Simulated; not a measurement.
# Geometry relaxation of Ta4N (part 2 of 2)

The same run, continued: Ta4N (slab, 5 atoms in the cell); DFT PBEsol, scalar-relativistic, plane waves, PAW, PAW set soft_1, no spin polarisation; cutoff 420 eV, 9×7×1 k-mesh, Gaussian smearing of 0.1 eV. The structure derives from an entry of the Crystallography Open Database. The input holds or restrains some coordinates.

Geometry of the input (Å; fractional positions):
```
2.9525  0.0000  0.0000
0.0000  4.1754  0.0000
0.0000  0.0000  19.7503
Ta 0.5000  0.5000  0.2025
Ta 0.0000  0.0000  0.2773
Ta 0.5000  0.5000  0.3560
Ta 0.0000  0.0000  0.4177
N  0.5000  0.2000  0.4795
```

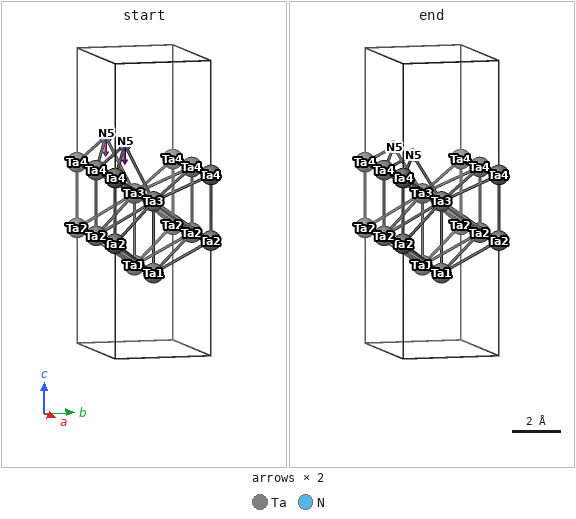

Before (left) and after (right) the restrained relaxation, at one scale (ball-and-stick view of the 2 × 1 repeat of the cell, with the vacuum cut short, seen slightly off an axis). The pink arrows give the displacements, magnified 2 times. N5 moves most: 0.44 Å. Ta stays in place. The cell doesn't change. Among the contacts that change: Ta3–N5 2.742 → 2.358 Å, Ta4–N5 2.089 → 1.867 Å. Among the angles that change: Ta4–N5–Ta4 89.9° → 104.5°, Ta3–N5–Ta4 70.3° → 83.3°. Over 4 geometry steps the energy falls by 1.150 eV per cell of the calculation. Largest force component left free by the constraints: 4.7 eV/Å at the start, 0.0018 eV/Å at the end. (Atoms are counted from 1 in the order of the input.)

```
WARN: The output density's exchange-correlation potential varies sharply where the density is thin. Do not read a vacuum level from v_tot or v_xc, or from such a field of the output density. On a cell that repeats whose density bears no net charge and no dipole along the vacuum's axis use v_es (v_loc + v_h of the components); under efield.dipole_correction with no amplitude use v_es + v_field, which holds any external_charges[].barrier, or the levels of the report's work_function block, which leave it out; under a non-zero efield.amplitude the vacuum is tilted and has no level; on a cell that repeats and bears such a dipole with no correction it is tilted too, and efield.dipole_correction with no amplitude gives each side of its ramp a level where efield: is served; in a cell that repeats whose density bears a net charge (total_charge, or a fill off its count) it is curved and has none; of a slab under crystal.periodic whose density bears no net charge use v_es, which has a level on each side, short of where the two are joined; of another it falls or rises all the way out and has none; of a slab beside external_charges read slab_vacuum_level instead, which it has where they leave it neutral. The grid or the basis barely resolves most such structure, and the values can differ between equally converged runs; as a rule a tighter scf.convergence.dr2_threshold does not remove it. Where the density itself ripples (under the LDA too) a higher basis.ecutwfc lessens it. The files hold the spikes' plane waves up to the density's cutoff. Files: v_tot_of_output_density and the like, and their columns of v_z.tsv (output.write_potential); v_xc_of_output_density and the like, and their columns of v_comp_z.tsv (output.write_potential_components). Measured: with its Gaussian average of σ = 0.25 Å subtracted twice, the exchange-correlation potential is over 0.1 eV at 3 of the grid points where the equally averaged density (valence and model cores) is under 1e-3 e/Å³, and 0.141 eV at the most among them, at an averaged density of 6.3e-8 e/Å³. The input density's (outcome.potential() and, of a run that writes arrays, v_tot and v_xc) is over 0.1 eV, so measured, at 18 points of its own thin density, 0.110 eV at the most. See output.write_potential in the manual, Limitations
SCF converged after 5 iterations
Free energy (F): -39604.562974 eV
Harris-Foulkes:  -39604.562974 eV  (|F-HF|=1.29e-8)
Internal energy: -39604.542897 eV  (E = F + TS)
E sigma→0 (E₀):  -39604.552936 eV
Entropy (-TS):   -0.020077 eV (-4.015 meV/atom)
Fermi energy:    2.805477 eV
Dipole field:    D = -0.060353 V/Å  (p = -0.081207 e·Å, saw-weighted, corrected)
Work function:   Φ+ = 5.1156 eV   Φ− = 3.9235 eV
Levels:          The Fermi level and band energies are counted from a zero that moves with the ramp; work functions are not
--- Per-component energies (eV) ---
  E_band       = -1287.696023
  E_kinetic    = 1698.663725
  E_local      = -39851.978023  (includes V_loc(G=0)·N_el)
  E_nonlocal   = 2.537508
  E_hartree    = 19153.613987
  E_xc         = -1329.976375
  E_vxc        = -1003.152374  (∫ρ·V_xc dr)
  E_paw        = -32848.402250  (= ΣΔE_a)
  E_vpaw       = -439.989087  (= ΣTr[D̂ρ^β])
  E_aug_tail   = 0.001224  (compensation charges beyond the density's cutoff)
  E_efield     = 0.002451  (sawtooth field / dipole correction)
  E_vefield    = -1.015233  (∫n·V_field dr)
  E_ewald      = 13570.111906
  E_core_change = 0.882950  (= ΣΔE_core)
  E_smearing   = -0.020077  (= −TS)
  E_closure    = 0.000000  (closes the sum)
  Σ components = -39604.562974   (vs F -39604.562974, Δ=0.00e0)
--- Forces (eV/Å), atoms counted from 1 ---
  atom   1  Ta     0.00000000     0.11612284     1.63133709
  atom   2  Ta     0.00000000     0.16100576    -1.90259189
  atom   3  Ta     0.00000000    -0.55869428    -1.17482762
  atom   4  Ta     0.00000000    -1.30624242     1.44431545
  atom   5  N      0.00000000     1.58784694     0.00178713
  max |Σ_I F_I| component: 3.88e-5 eV/Å
--- Band table (eV; the first three rows and the last of 20) ---
  k-point 0: bands = ["-65.1931", "-64.7254", "-64.6553", "-64.4777", "-31.8244", "-31.8193", "-31.6458", "-31.4789", "-31.2904", "-31.2574", "-31.1166", "-31.1074", "-30.8932", "-30.8492", "-30.7262", "-30.6697", "-11.6632", "-4.1393", "-2.6419", "-1.8084", "-1.1833", "-1.1694", "-0.4746", "0.2098", "1.5999", "1.7404", "2.1335", "2.7608", "3.2028", "3.4694", "3.6396", "3.6591", "4.7306", "5.1415", "5.4872"]
  k-point 1: bands = ["-65.1926", "-64.7222", "-64.6558", "-64.4809", "-31.8625", "-31.7651", "-31.7141", "-31.4244", "-31.3150", "-31.2518", "-31.1027", "-31.0797", "-30.8802", "-30.8523", "-30.7522", "-30.6868", "-11.6388", "-3.9455", "-2.6264", "-1.8083", "-1.1780", "-1.1777", "-0.5177", "0.2806", "1.5251", "1.9486", "2.2176", "2.6640", "3.1649", "3.4776", "3.6395", "3.9925", "4.3053", "5.1089", "5.7326"]
  k-point 2: bands = ["-65.1916", "-64.7146", "-64.6569", "-64.4884", "-31.8968", "-31.7892", "-31.6928", "-31.4708", "-31.2546", "-31.2396", "-31.0659", "-31.0304", "-30.8716", "-30.8588", "-30.8046", "-30.7311", "-11.5850", "-3.4179", "-2.6000", "-1.8256", "-1.1991", "-1.1953", "-0.6379", "0.5306", "1.7015", "1.9194", "2.2593", "2.6638", "3.2568", "3.5071", "3.7914", "3.9355", "4.2281", "4.8768", "4.9960"]
  k-point 19: bands = ["-65.1589", "-64.6742", "-64.6249", "-64.4544", "-32.0545", "-31.8821", "-31.7689", "-31.7096", "-31.6627", "-31.4115", "-31.3048", "-31.1968", "-31.0770", "-30.9483", "-30.8661", "-30.8207", "-10.8223", "-2.3564", "-1.8341", "-0.4708", "-0.2658", "0.5772", "0.7722", "0.8372", "1.1169", "1.9971", "2.1736", "2.4658", "2.5665", "3.2100", "3.6833", "4.2663", "4.7365", "5.0785", "5.3767"]
--- Relaxed structure (5 steps of the walk, 5 accepted, 0 SCFs on fresh bases) ---
  F+E_penalty+E_count = -39604.56297411 eV   max|allowed force component| = 1.787e-3 eV/Å
  atoms:
    - { symbol: Ta, position: [0.5, 0.5, 0.20252847729999998] }
    - { symbol: Ta, position: [0.0, 0.0, 0.2772728869] }
    - { symbol: Ta, position: [0.5, 0.5, 0.356012854] }
    - { symbol: Ta, position: [0.0, 0.0, 0.4177306278] }
    - { symbol: N, position: [0.5, 0.19999999999999998, 0.45719143037341614] }
```

Trajectory as extended XYZ (Å, eV, eV/Å), 5 frames, from step=1 to step=5
```
5
Lattice="2.9525 0.0000 0.0000 0.0000 4.1754 0.0000 0.0000 0.0000 19.7503" Properties=species:S:1:pos:R:3:forces:R:3 step=1 energy=-39603.41250
Ta    1.4762    2.0877    4.0000    0.0000   0.0318   1.7107
Ta    0.0000    0.0000    5.4762    0.0000   0.1499  -1.8436
Ta    1.4762    2.0877    7.0314    0.0000  -0.0863  -1.0372
Ta    0.0000    0.0000    8.2503    0.0000   1.7690   5.8804
N     1.4762    0.8351    9.4703    0.0000  -1.8641  -4.7129
5
Lattice="2.9525 0.0000 0.0000 0.0000 4.1754 0.0000 0.0000 0.0000 19.7503" Properties=species:S:1:pos:R:3:forces:R:3 step=2 energy=-39604.17981
Ta    1.4762    2.0877    4.0000    0.0000   0.0516   1.6781
Ta    0.0000    0.0000    5.4762    0.0000   0.1579  -1.8681
Ta    1.4762    2.0877    7.0314    0.0000  -0.3161  -1.0802
Ta    0.0000    0.0000    8.2503    0.0000   0.9617   4.2872
N     1.4762    0.8351    9.2753    0.0000  -0.8556  -3.0170
5
Lattice="2.9525 0.0000 0.0000 0.0000 4.1754 0.0000 0.0000 0.0000 19.7503" Properties=species:S:1:pos:R:3:forces:R:3 step=3 energy=-39604.54616
Ta    1.4762    2.0877    4.0000    0.0000   0.0990   1.6416
Ta    0.0000    0.0000    5.4762    0.0000   0.1594  -1.8911
Ta    1.4762    2.0877    7.0314    0.0000  -0.5222  -1.1430
Ta    0.0000    0.0000    8.2503    0.0000  -0.7169   2.0575
N     1.4762    0.8351    9.0803    0.0000   0.9795  -0.6633
5
Lattice="2.9525 0.0000 0.0000 0.0000 4.1754 0.0000 0.0000 0.0000 19.7503" Properties=species:S:1:pos:R:3:forces:R:3 step=4 energy=-39604.56262
Ta    1.4762    2.0877    4.0000    0.0000   0.1189   1.6293
Ta    0.0000    0.0000    5.4762    0.0000   0.1601  -1.9048
Ta    1.4762    2.0877    7.0314    0.0000  -0.5603  -1.1784
Ta    0.0000    0.0000    8.2503    0.0000  -1.3951   1.3607
N     1.4762    0.8351    9.0225    0.0000   1.6748   0.0947
5
Lattice="2.9525 0.0000 0.0000 0.0000 4.1754 0.0000 0.0000 0.0000 19.7503" Properties=species:S:1:pos:R:3:forces:R:3 step=5 energy=-39604.56297
Ta    1.4762    2.0877    4.0000    0.0000   0.1161   1.6313
Ta    0.0000    0.0000    5.4762    0.0000   0.1610  -1.9026
Ta    1.4762    2.0877    7.0314    0.0000  -0.5587  -1.1748
Ta    0.0000    0.0000    8.2503    0.0000  -1.3062   1.4443
N     1.4762    0.8351    9.0297    0.0000   1.5878   0.0018
```

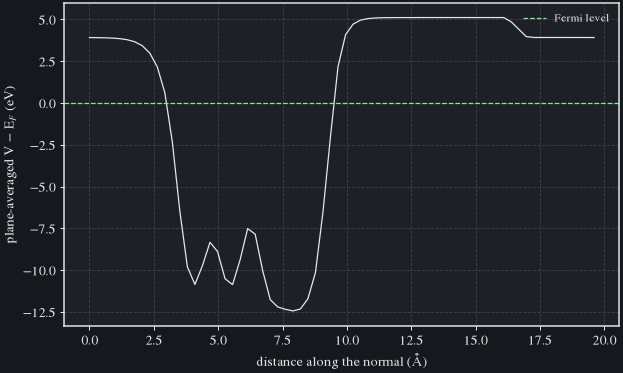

Plane average of the electrostatic potential energy of an electron across the cell, from the Fermi level. The vacuum level lies 5.12 eV above the Fermi level on the upper side and 3.92 eV on the lower.

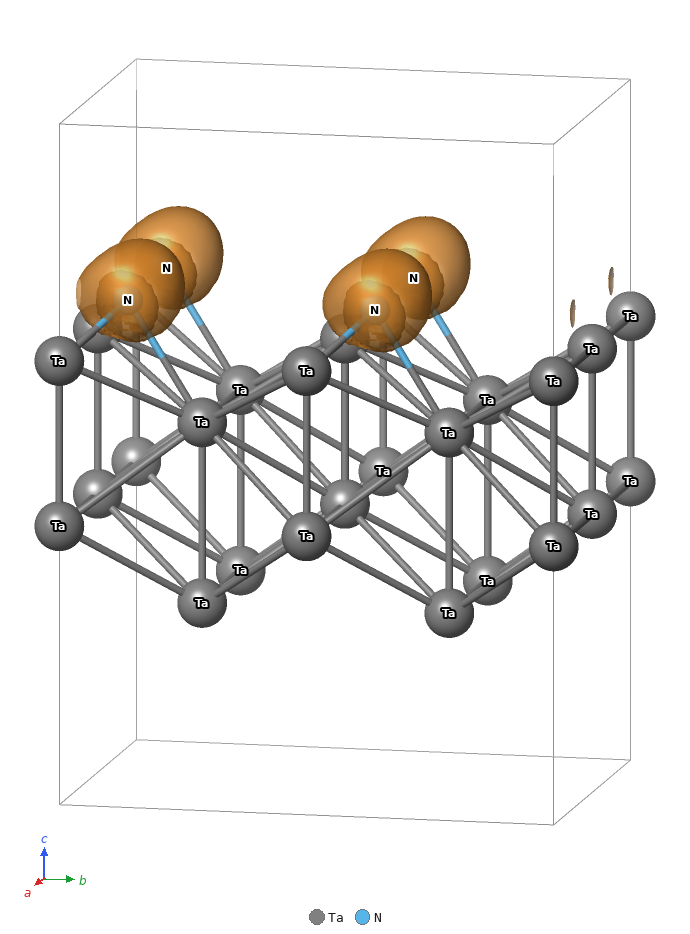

Isosurface of the ELF at 0.75 (orange), seen slightly off an axis. Core shells and regions of very low density are left out. Sticks mark near contacts. Values along some short contacts: Ta–N (1.87 Å): the ELF peaks at about 0.80 in the valence shell of N, 0.6 Å from its nucleus, and drops to about 0.35 between the two atoms. Ta–Ta (2.77 Å): the ELF is about 0.35 at the midpoint; no shared electron pair. The plotted fields are those of the smooth pseudo-waves, so they aren't physical inside the PAW spheres.

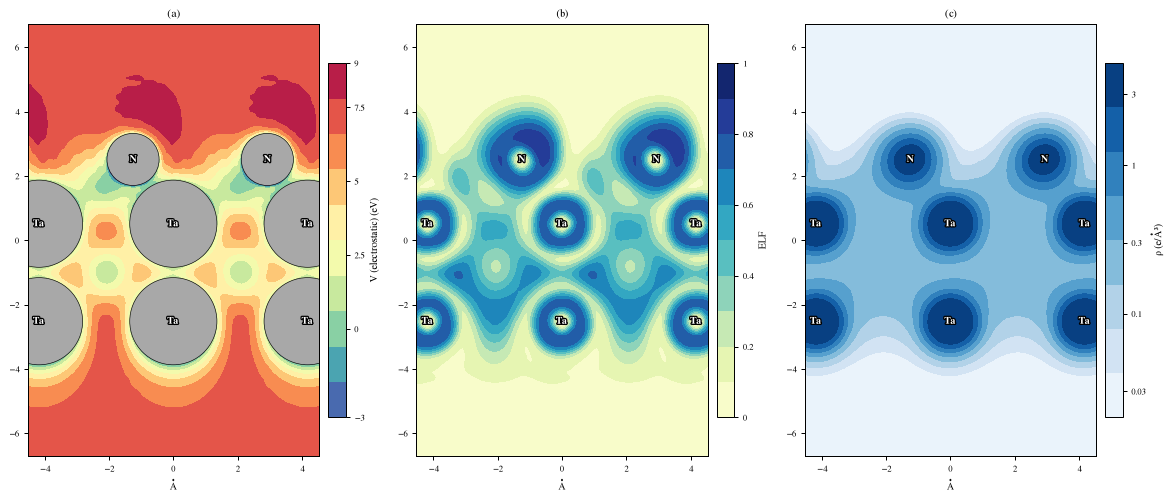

(a) electrostatic potential energy of an electron; (b) electron localisation function; (c) valence pseudo-density on the (100) plane of the calculation cell, a cut from vacuum to vacuum. Grey discs, where drawn, cover atomic cores. The section cuts through Ta and N sites. The density dies away to nearly zero in the vacuum. The strong features right at Ta lie inside the PAW spheres (semicore, d or f shells) and say nothing about bonding.

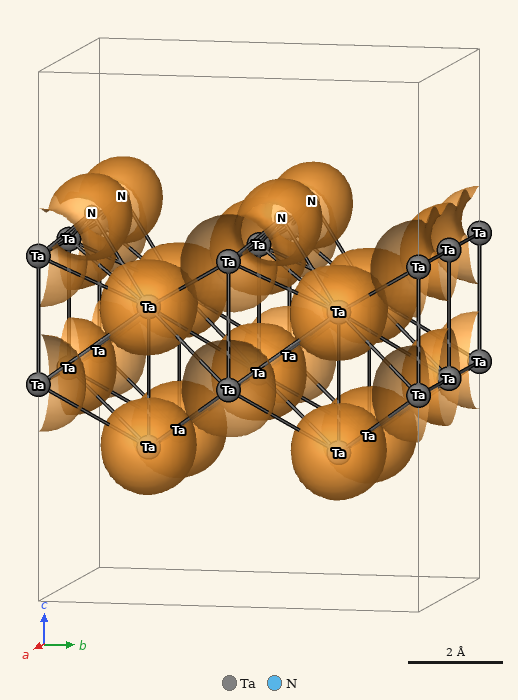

Isosurface of the valence electron density at 0.5 e/Å³ (orange), seen slightly off an axis. Sticks mark near contacts. At this value the density is joined into chains; it holds about 75 % of the electrons treated as valence (semicore included). It is pinched off along the Ta–Ta (2.77 Å), Ta–Ta (2.83 Å) and Ta–Ta (2.95 Å) contacts. On the grid the lowest density along these lines, outside the cores, is 1.3 e/Å³ (Ta–N, 1.87 Å), 0.36 e/Å³ (Ta–Ta, 2.77 Å), 0.32 e/Å³ (Ta–Ta, 2.83 Å) and 0.28 e/Å³ (Ta–Ta, 2.95 Å).

Summary

| quantity | value |
| --- | --- |
| outcome | converged under the restraints of the input |
| electrons treated | 57 |
| free energy | −39604.5630 eV |
| work function, top face | 5.12 eV |
| work function, bottom face | 3.92 eV |
| Fermi energy | 2.805 eV |
| gap on the k-point mesh | none (metallic) |
| final volume | 243.47 Å³ |
| work function (upper face) | 5.12 eV |
| largest force (length of the vector) at the end, held atoms and coordinates included | 1.947 eV/Å |
| wall time | 39 s (CPU time 76 s) |
| peak memory | 0.5 GiB |

Notes

The program warns: the PAW datasets were made with another functional; the exchange-correlation potential is rough where the density is thin. Spin–orbit coupling is left out, which matters for Ta. The cell holds an odd number of electrons but the run has no spin polarisation.

Hardware: 2 threads of Arm Neoverse V2. The host was shared with other jobs. The program was a development build.
